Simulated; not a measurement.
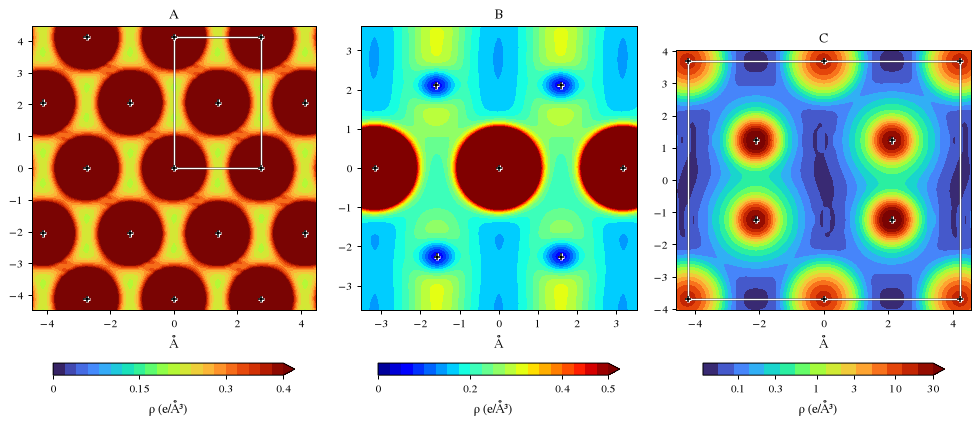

The valence pseudo-density of 3 systems, each on a plane through atoms (crosses mark nuclei in the plane).

Method: Kohn-Sham DFT of a periodic cell, PBEsol, built-in PAW.

System 1: Cu, the (010) plane of the conventional cell. Space group Fmmm; a cell that goes back to a database of computed crystals (as listed there, or changed since), not necessarily the ambient phase.

```xyz
4
Lattice="0.0000 0.0000 2.7522 2.8567 -2.8567 0.0000 2.9144 2.9144 0.0000" Properties=species:S:1:pos:R:3 pbc="T T T"
Cu    0.0000    0.0000    0.0000
Cu    1.4284   -1.4284    1.3761
Cu    2.8856    0.0289    0.0000
Cu    1.4572    1.4572    1.3761
```

System 2: HfBe2, the (011) plane of the conventional cell. Space group P1; a structure from a database of computed crystals, not necessarily the ambient phase; changed on purpose from its base cell (atoms moved at random by about 0.05 A); not relaxed (largest force 0.6 eV/Å); computed pressure about −2 GPa in this cell.

```
CELL_PARAMETERS angstrom
0.00000 0.00000 -3.16996
1.88975 -3.27314 0.00000
-3.77950 0.00000 0.00000
ATOMIC_POSITIONS crystal
Hf 0.00432 0.01173 0.00116
Be 0.50653 0.66854 0.34783
Be 0.50040 0.32546 0.67083
```

System 3: EuCuAs, the (110) plane of the conventional cell. Space group P6₃/mmc; a cell that goes back to a database of computed crystals (as listed there, or changed since), not necessarily the ambient phase; computed pressure about −6 GPa in this cell; no Hubbard U on the f states and no spin–orbit coupling; spin-polarised.

Question: Match each panel to its system.

Answer: Panel A is system 1, Cu: the plane holds Cu. Panel B is system 2, HfBe2: the plane holds Hf and Be. Hf–Be (2.65 Å): ρ at the midpoint is about 0.25 e/Å³. Panel C is system 3, EuCuAs: the plane holds Eu, As and Cu. Cu–As (2.46 Å): ρ is about 0.42 e/Å³ halfway.

Time and hardware: 3 timed runs behind this (PBEsol single point) took 1.3 to 36 s of wall time each, on 1 to 2 threads of Intel Xeon 6975P-C (Granite Rapids) or Intel Xeon at 2.3 GHz. Launch command of the longest: `dft run input.yaml --threads 1 --pin off --max-ram 3584MiB --backend cpu --events-out ev --progress --plain --runs-dir out`. The hosts were shared, and the program was a development build.
